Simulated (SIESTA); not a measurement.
## Energy of Ta3N along an even scaling of the cell

System: Ta3N (P-3m1, 4 atoms in the cell).
Method: Kohn-Sham DFT of a periodic cell, PBE, PseudoDojo 0.4 standard, converted to PSML, no spin polarisation (SIESTA 5.4.2).

The 7 runs differ only in the geometry, by an even scaling of the cell at fixed fractional positions. The structure derives from a Materials Project entry.

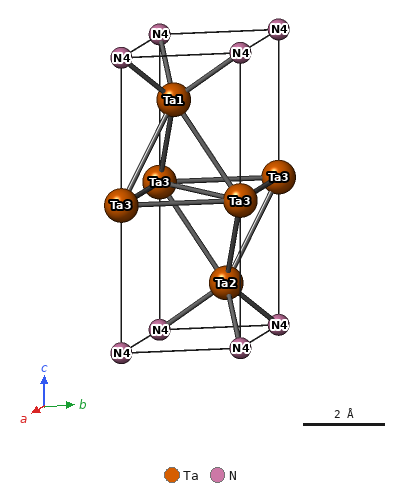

Figure 1. The structure of run 4 (ball-and-stick view of the cell of the calculation, seen slightly off an axis; atoms are numbered from 1 in the order of the input). An atom can appear more than once, as a periodic image.

## Input of run 4
```
SystemName                      Ta3N
SystemLabel                     Ta3N
NumberOfSpecies                 2
NumberOfAtoms                   4
%block ChemicalSpeciesLabel
  1  73 Ta
  2   7 N
%endblock ChemicalSpeciesLabel

LatticeConstant                 1.0 Ang
%block LatticeVectors
     3.0322239879     0.0000000000     0.0000000000
    -1.5161119940     2.6259830035     0.0000000000
     0.0000000000     0.0000000000     7.5241370000
%endblock LatticeVectors
AtomicCoordinatesFormat         Fractional
%block AtomicCoordinatesAndAtomicSpecies
     0.6666666667     0.3333333333     0.8260700000  1  Ta
     0.3333333333     0.6666666667     0.1739300000  1  Ta
     0.0000000000     0.0000000000     0.5000000000  1  Ta
     0.0000000000     0.0000000000     0.0000000000  2  N
%endblock AtomicCoordinatesAndAtomicSpecies

%block kgrid.MonkhorstPack
   10   0   0  0.0
    0  10   0  0.0
    0   0   4  0.0
%endblock kgrid.MonkhorstPack
XC.Functional                   GGA
XC.Authors                      PBE
PAO.BasisSize                   DZP
PAO.EnergyShift                 0.003 Ry
Mesh.Cutoff                     800 Ry
OccupationFunction              FD
ElectronicTemperature           0.05 eV
MaxSCFIterations                120
SCF.MustConverge                false
SCF.Mixer.Method                Pulay
SCF.Mixer.Weight                0.25
SCF.Mixer.History               8
SCF.DM.Tolerance                5.0e-05
SCF.H.Tolerance                 1.0e-03 eV
WriteForces                     true
Charge.Mulliken                 end
%block PAO.Basis
  Ta 5
  n=5 0 2
    3.138 0.000
  n=6 0 2
    7.733 0.000
  n=5 1 2
    3.782 0.000
  n=6 1 1
    7.733
  n=5 2 2
    7.181 0.000
%endblock PAO.Basis
```

Command:
```bash
siesta Ta3N.fdf > Ta3N.out 2>&1
```

Run 2 differs from it as follows:
```diff
-     3.0322239879     0.0000000000     0.0000000000
-    -1.5161119940     2.6259830035     0.0000000000
-     0.0000000000     0.0000000000     7.5241370000
+     2.9912429644     0.0000000000     0.0000000000
+    -1.4956214823     2.5904923961     0.0000000000
+     0.0000000000     0.0000000000     7.4224470073
```

## Results, with one run withheld

```csv
run,volume per atom (Å³),"free energy per atom, from the lowest run given (meV)",pressure (GPa)
1,14.079,59.24,20.24
2,14.379,?,?
3,14.678,8.39,7.37
4,14.978,0.00,1.72
5,15.277,1.54,−3.25
6,15.577,11.86,−7.73
7,15.877,30.29,−11.88
```

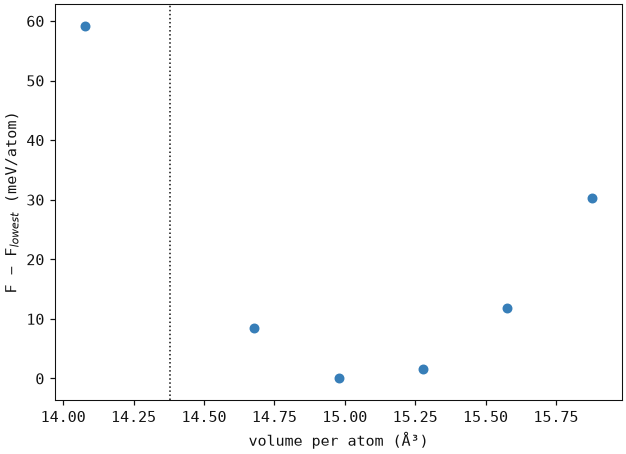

Figure 2. Free energy per atom of the runs given; the dotted line marks run 2.

Estimate the energy of run 2 from the others.

A cubic polynomial in V^(−2/3) (the Birch–Murnaghan form), fitted to the 6 runs given, misses them by at most 0.03 meV per atom. With x = V^(−2/3) − 0.16399 Å⁻², it reads F = −0.50719 + 299.52 x + 1.0099e+06 x² + 9.5838e+05 x³ (meV per atom). At run 2 it gives 27.68 meV per atom, and the run itself gives 27.82. The slope of the fit gives a pressure −dF/dV of 13.47 GPa there, and the run prints 13.53 GPa. The two needn't agree exactly: the fit is approximate, and the printed stress carries an error of its own. The fit has its minimum at 15.079 Å³ per atom, where V d²F/dV² gives 256 GPa. Cell shape and fractional positions are held, so this is the stiffness under even scaling; the relaxed bulk modulus wasn't computed.

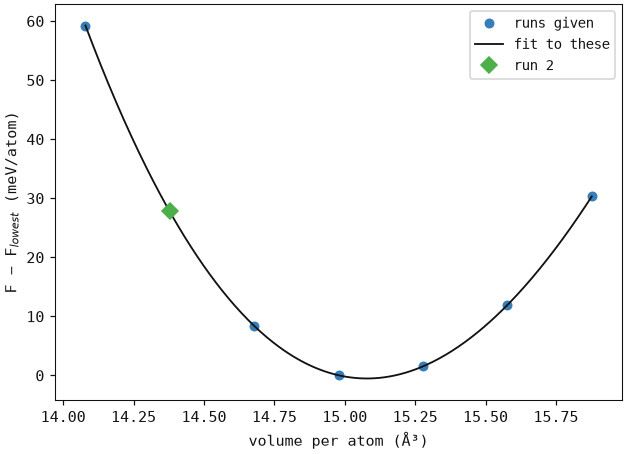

Figure 3. The fit and the withheld run.

## Some lines of the output (run 2)
```
[...]
outcell: Cell volume (Ang**3)        :     57.5150
stepf: Fermi-Dirac step function
siesta: Etot    =     -5591.392553
siesta: FreeEng =     -5591.419693
        iscf     Eharris(eV)        E_KS(eV)     FreeEng(eV)     dDmax    Ef(eV) dHmax(eV)
siesta: E_KS(eV) =            -5597.4414
siesta: E_KS - E_eggbox =     -5597.4414
siesta: Etot    =     -5597.441434
siesta: FreeEng =     -5597.464689
siesta:         Fermi =      -4.134940
siesta: Cell volume =         57.514999 Ang**3
    Orbital volume contribution        =           4.237135 eV
```

Notes: Points of doubt noted for this run: mulliken charges mean little with such far-reaching orbitals. Spin–orbit coupling is left out, which matters for Ta. With a small basis of atomic orbitals these values can differ much from converged plane-wave results.

Cost: 7 timed runs behind this (PBE single point; inputs of 4 atoms) took 1.8 to 2 min of wall time each (median 1.9 min), on one thread of Arm Neoverse V2. The hosts were shared with other jobs, which can slow a run.
